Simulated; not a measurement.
System: SrCl₂, space group Fm-3m (No. 225).

Starting cell:
```xyz
3
Lattice="0.0000 3.4884 3.4884 3.4884 0.0000 3.4884 3.4884 3.4884 0.0000" Properties=species:S:1:pos:R:3 pbc="T T T"
Sr    0.0000    0.0000    0.0000
Cl    5.2325    5.2325    5.2325
Cl    1.7442    1.7442    1.7442
```

Computed with an electronic-structure code: Born effective charges by linear response at the zone centre, in units of the proton charge, Cartesian axes of the given cell; plane-wave DFT, no spin polarisation. Level: PBE.

k mesh 6×6×6; occupations fixed; potentials built-in PAW; wave cutoff 420 eV; density cutoff 1680 eV; program settings xc grid level 2, xc grid task dfpt_response.

What does the calculation give for the mean Born effective charge of each atom? The cases: Sr; Cl 1; Cl 2.

The largest in size is that of Sr, 2.50 e, and the charges add up to 0.00 e. The charges are isotropic.

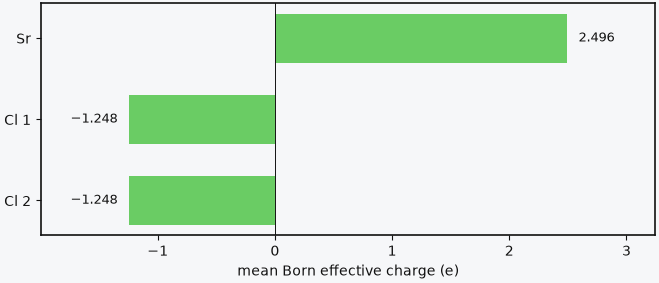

Run time: the PBE phonon run behind this took 16 s of wall time on 2 threads of Arm Neoverse V2, with a peak memory of 0.55 GiB. The host was shared, so the time is rough. The program was a development build.
